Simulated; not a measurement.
CoO

```
Co O
1.0
     3.19765    0.00000    0.00000
    -1.59882    2.76924    0.00000
     0.00000    0.00000    5.22871
Co O
2 2
Cartesian
  0.0000 0.0000 0.0181
  0.0000 1.8462 2.6319
  0.0000 0.0000 1.9430
  0.0000 1.8462 4.5571
```

Space group P6₃mc (the run itself found P3m1); a cell that goes back to a database of computed crystals (as listed there, or changed since), not necessarily the ambient phase; computed pressure about 10 GPa in this cell; Hubbard U of 3.32 eV on Co d only; spin-polarised.

The calculation used DFT PBE+U, scalar-relativistic, plane waves, PAW.

> Predict the valence pseudo-density, electron localisation function and spin density between the atoms.

Co–O (1.92 Å): the density is about 0.72 e/Å³ at the midpoint; the ELF peaks at about 0.85 in the valence shell of O, 0.6 Å from its nucleus, and is about 0.20 at the midpoint; no localised pair shows between them.
The largest spin moments sit on Co: +2.4 μB and −2.4 μB in one cell of 4 atoms, with smaller moments on O (±0.10 μB): antiferromagnetic in this solution, which needn't be the ground state, with some nearest magnetic neighbours parallel and some opposed. The cell of the calculation (4 atoms) carries 0.0 μB of net spin moment.

> Does the calculation make it a metal, or give it a gap?

It is gapped, with a Kohn–Sham gap of 1.1 eV on the k-point mesh, an upper bound to the gap of this method.

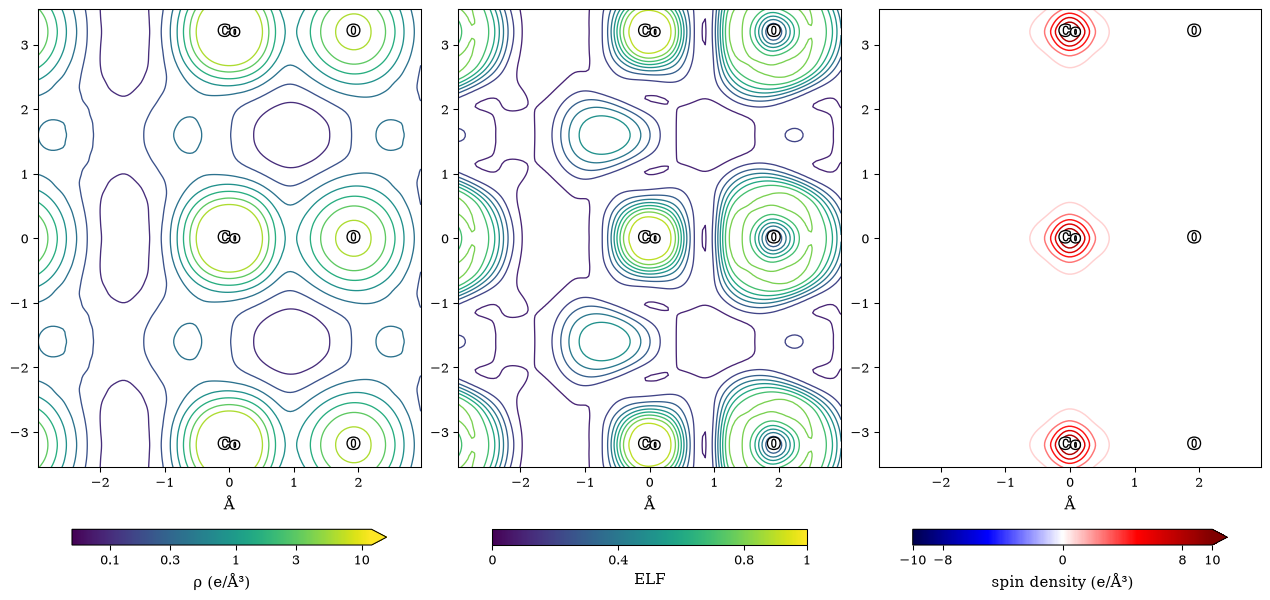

Computed valence pseudo-density, electron localisation function and spin density on the (11̄0) plane of the cell of the magnetic structure, in this order. Atoms just off the plane (Co, 0.9 Å away and O, 0.9 Å away) can leave unmarked features too.

In a PAW calculation such maps are meaningful between the atoms, not at the nuclei.

Cost: the PBE+U single point behind this (4 atoms in its input) took 2.2 min of wall time on one thread of Intel Xeon at 2.7 GHz, with a peak memory of 1.8 GiB. Command: `dft run input.yaml --threads 1 --pin off --max-ram 2560MiB --backend cpu --events-out ev --progress --plain --runs-dir out`. The host was shared, and the program was a development build.
